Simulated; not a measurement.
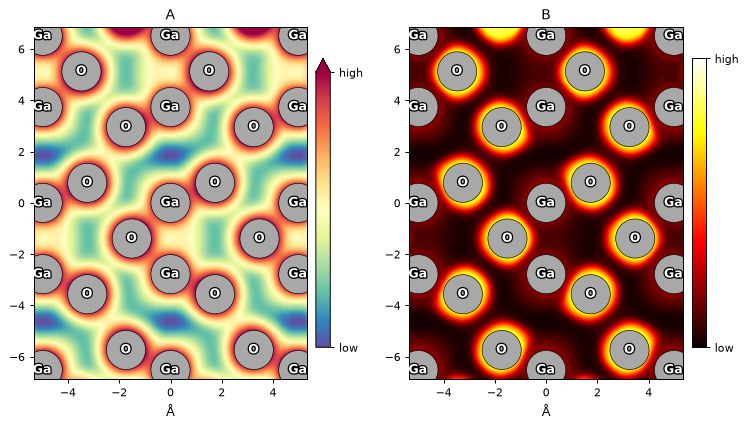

Ga2O3: 2 fields on the (010) plane of the conventional cell, with unlabelled colour scales. Grey discs cover the atomic cores.

Space group R-3c; a cell that goes back to a database of computed crystals (as listed there, or changed since), not necessarily the ambient phase; started from the database structure prototype, which need not be the ambient phase; changed on purpose from its base cell (uniaxial z strain -3.0%); computed pressure about 17 GPa in this cell.

Method: DFT, PBE, plane waves, PAW.

> Match the panels to the quantities (electron localisation function and valence pseudo-density).

Panel A: valence pseudo-density. Panel B: electron localisation function. From the grid: Ga–O (1.91 Å): ρ at the midpoint is about 0.72 e/Å³; the ELF peaks at about 0.85 in the valence shell of O, 0.6 Å from its nucleus, and is about 0.35 at the midpoint. Ga–O (2.05 Å): the density is about 0.52 e/Å³ at the midpoint; the ELF peaks at about 0.85 in the valence shell of O, 0.6 Å from its nucleus, and is about 0.30 at the midpoint; no localised pair shows between them.

The PBE single point behind this (10 atoms in its input) took 4.2 s of wall time on 2 threads of AMD EPYC 7R13 (Zen 3), with a peak memory of 0.58 GiB. Command: `dft run input.yaml --threads 2 --pin off --max-ram 18432MiB --backend cpu --events-out ev --progress --plain --runs-dir out`. The host was shared with other jobs. The program was a development build.
